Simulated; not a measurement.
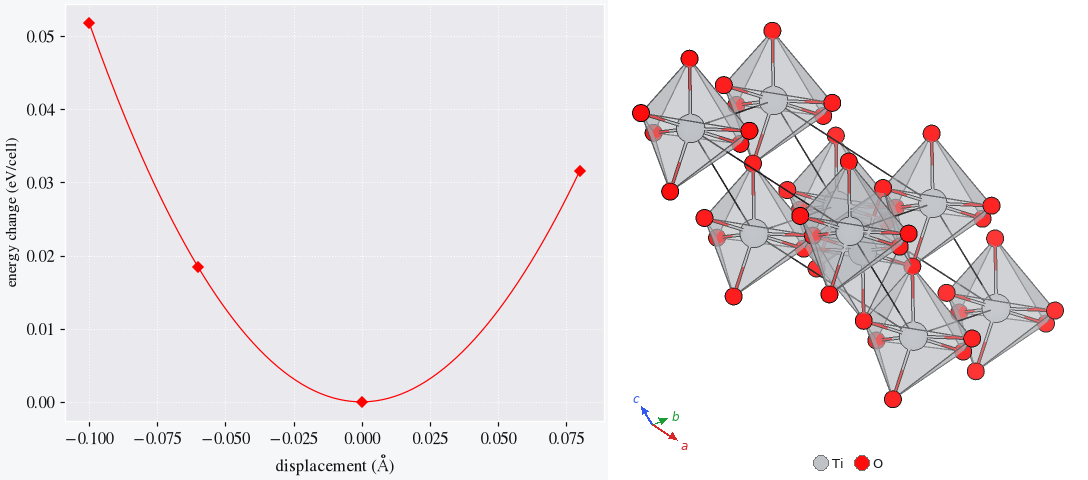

The picture above shows the energy change against displacement for TiO₂, space group I4_1/amd (No. 141). The cell is drawn beside the plot.

The given structure:
```
CELL_PARAMETERS angstrom
-1.90894 1.90894 4.88836
1.90894 -1.90894 4.88836
1.90894 1.90894 -4.88836
ATOMIC_POSITIONS crystal
Ti 0.00000 0.00000 0.00000
Ti 0.75000 0.25000 0.50000
O 0.20528 0.20528 0.00000
O 0.95528 0.45528 0.50000
O 0.54472 0.04472 0.50000
O 0.79472 0.79472 0.00000
```

How it was computed, with an electronic-structure code: one atom of a crystal moved along a line, all else fixed, by plane-wave density functional theory with PAW datasets, free energies less that of the undisturbed cell, pressure positive in compression; scalar-relativistic. Level: PBE+U, no spin polarisation.

wave cutoff 420 eV; k mesh 8×8×8; occupations Gaussian; smearing width 0.05 eV; k shift (0, 0, 0) (mesh steps); start relaxed; moved atom 3; direction (0.5774, 0.5774, 0.5774) (Cartesian unit vector).

From this curve and the settings, what does the calculation give for the force along the direction (sum over moved atoms), pressure and gap on the k mesh at the same points?

The force along the direction (sum over moved atoms) falls from 1.05 eV/Å at displacement −0.10 Å to −0.78 eV/Å at 0.08 Å, and changes sign near 0.00 Å. The pressure falls from 1.032 GPa at displacement −0.10 Å to −0.342 GPa at 0.08 Å, and changes sign near 0.00 Å. The gap on the k mesh stays open and runs from 2.709 eV at displacement −0.10 Å to 2.594 eV at 0.08 Å.

| displacement (Å) | force along the direction (sum over moved atoms) (eV/Å) | pressure (GPa) | gap on the k mesh (eV) |
| --- | --- | --- | --- |
| −0.10 | 1.05 | 1.032 | 2.709 |
| −0.06 | 0.62 | 0.546 | 2.683 |
| 0.00 | 0.00 | 0.006 | 2.646 |
| 0.08 | −0.78 | −0.342 | 2.594 |

Time and hardware: of two of the runs behind this (PBE+U single point; inputs of 6 atoms), the shorter needed 9.7 s of wall time and the longer 70 s, on one thread of Arm Neoverse V2. Launch command: `dft run input.yaml --threads 1 --pin off --max-ram 2560MiB --backend cpu --events-out ev --progress --plain --runs-dir out`. The hosts were shared, so the times are rough. The program was a development build.
